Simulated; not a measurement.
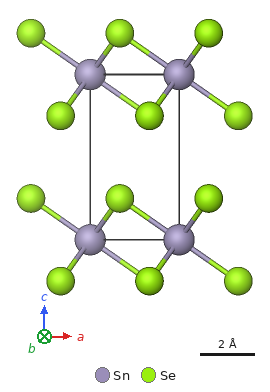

Solid SnSe$_{2}$ (set up in P-3m1) (coarse preliminary run), before the relaxation. Style: ball-and-stick. Shown: the cell of the calculation, along the b axis.

All numbers below come from DFT PBE+D3(BJ), scalar-relativistic, plane waves, PAW.

Input
```yaml
crystal:
  lattice:
    - [3.8109987816, 0.0, 0.0]
    - [-1.9054993908, 3.3004217586, 0.0]
    - [0.0, 0.0, 6.137]
  atoms:
    - { symbol: Sn, position: [0.0, 0.0, 0.0] }
    - { symbol: Se, position: [0.3333333333, 0.6666666667, 0.25] }
    - { symbol: Se, position: [0.6666666667, 0.3333333333, 0.75] }
basis:
  ecutwfc: 420
kpoints:
  mp_grid: { grid: [6, 6, 4] }
hamiltonian:
  xc: pbe
  dispersion: d3bj
scf:
  occupations: { method: gaussian, width: 0.1 }
output:
  forces: true
  stress: true
  eigenvalues: true
relax:
  adjacent_minimum: "off"
  f_tol: 0.05
  max_steps: 80
  cell: { stress_tol: 0.5 }
```

Run as
```bash
dft run input.yaml --threads 4 --pin off --max-ram 10240MiB --backend cpu --events-out ev --progress --plain --runs-dir out
```

Predict the outcome.

The largest moves relative to the cell, 0.088 Å, are those of Se2 and Se3. Se2 goes along +c. Sn stays in place. The volume changes by −0.3 %, with a = b 3.811 → 3.840 Å (+0.8 %), c 6.137 → 6.023 Å (−1.9 %). Some distances before and after: Sn1–Se2 2.682 → 2.731 Å. The space group stays P-3m1 (No. 164). After 2 accepted moves (4 points after the start) the energy has fallen by 54.7 meV per cell of the calculation. Largest force component: 0.72 eV/Å at the start, 0.014 eV/Å at the end. The pressure goes from 2.99 to −0.04 GPa. The line search rejected the trial step at point 1 of the run, counted from 0. The SCF was repeated once at an unchanged geometry on a basis and grid sized afresh for the cell, which shifted the energy by less than 0.05 meV per cell of the calculation at most.

After the run, drawn alike:

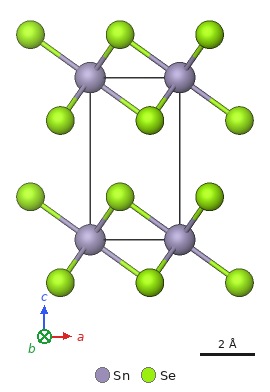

Timing: a run of the PBE+D3(BJ) cell relaxation behind this (3 atoms in its input) needed 2.5 s of wall time on 4 threads of Intel Xeon 6975P-C (Granite Rapids), with a peak memory of 0.49 GiB. The host was shared, and the program was a development build.
